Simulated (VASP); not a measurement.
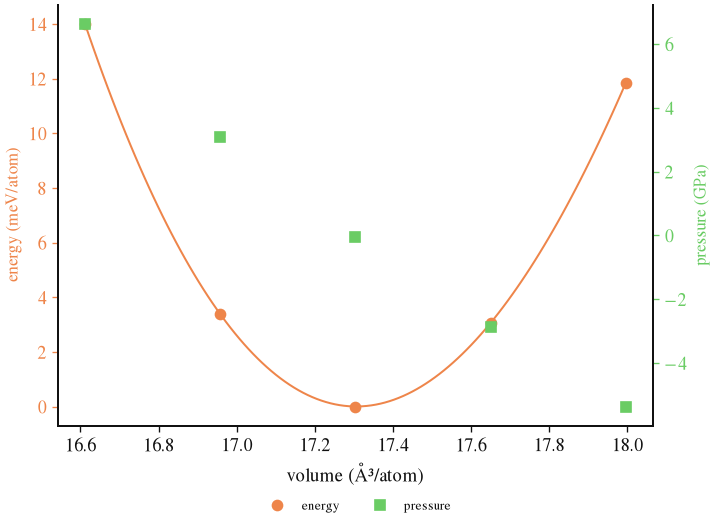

The picture above shows the energy and pressure against volume for PtS₂, space group P-3m1 (No. 164).

Cell as given: a = 3.579 Å, b = 3.579 Å, c = 4.678 Å, α = 90.00°, β = 90.00°, γ = 120.00°; 3 atoms.

Method: plane-wave DFT, no spin polarisation; energies at scaled volumes of the given cell, shape and fractions fixed, counted from the fit's minimum, third-order Birch-Murnaghan fit (VASP 6.6.1). Level: PBE with D3(BJ).

- k mesh: 8×8×4
- occupations: Gaussian
- smearing width: 0.02 eV
- potentials: VASP PAW PBE potentials, recommended
- wave cutoff: 520 eV

Tabulate the plotted points.

| volume (Å³/atom) | energy (meV/atom) | pressure (GPa) |
| --- | --- | --- |
| 16.61 | 14.01 | 6.64 |
| 16.96 | 3.39 | 3.09 |
| 17.30 | 0.00 | −0.06 |
| 17.65 | 3.05 | −2.87 |
| 18.00 | 11.83 | −5.37 |

Limits of the calculation: spin-orbit coupling left out, heavy elements; the atomic fractions, and in a volume scan the shape, are frozen while scaling, which makes layered, chain and framework solids too stiff.

Cost: 6 timed runs behind this (PBE+D3(BJ) equation of state; inputs of 3 atoms) took 21 s to 2.1 min of wall time each (median 25 s), on one MPI rank of AMD EPYC 7R13 (Zen 3). Launch command: `mpirun -np 1 vasp_std > vasp.out`. The hosts were shared with other jobs.
